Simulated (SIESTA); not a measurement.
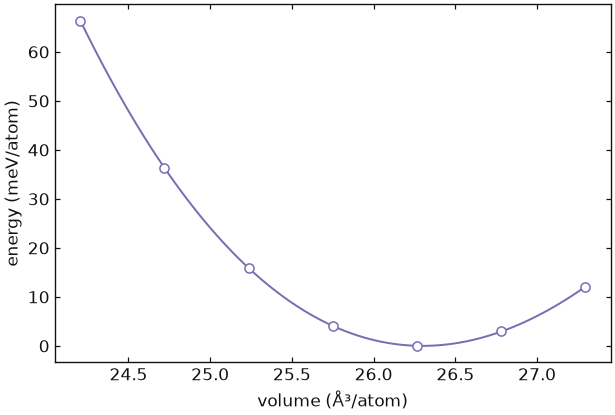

Plotted: energy against volume.

How it was computed, with SIESTA 5.4.2: DFT in numerical atomic orbitals with pseudopotentials, no spin polarisation; energies at scaled volumes of the given cell, shape and fractions fixed, counted from the fit's minimum, third-order Birch-Murnaghan fit. Level: revPBE with D4.

**For which of these solids was it computed?**
A. ZnO, P6_3mc (No. 186)
B. Te₂W, Pmn2_1 (No. 31)
C. CdSe, P6_3mc (No. 186)

B, Te₂W: energy from 0.05 meV/atom to 66.34 meV/atom, V0 26.3 Å³/atom, B0 110 GPa. The others give: CdSe, energy from 0.46 meV/atom to 45.23 meV/atom, V0 29 Å³/atom, B0 52.4 GPa; ZnO, energy from 0.08 meV/atom to 36.68 meV/atom, V0 12.13 Å³/atom, B0 138 GPa.

For CdSe, limits of the calculation: the atomic fractions, and in a volume scan the shape, are frozen while scaling, which makes layered, chain and framework solids too stiff.

For Te₂W, limits of the calculation: short basis over semicore shells; the atomic fractions, and in a volume scan the shape, are frozen while scaling, which makes layered, chain and framework solids too stiff.

For ZnO, limits of the calculation: short basis over semicore shells; valence orbitals made in semicore potential; the atomic fractions, and in a volume scan the shape, are frozen while scaling, which makes layered, chain and framework solids too stiff.

Cost: 3 timed runs behind this (revPBE+D4 equation of state; inputs of 4 to 12 atoms) needed 3.8 to 28 min of wall time each, on one thread of Arm Neoverse V1 or Arm Neoverse V2. The hosts were shared, so the times are rough.
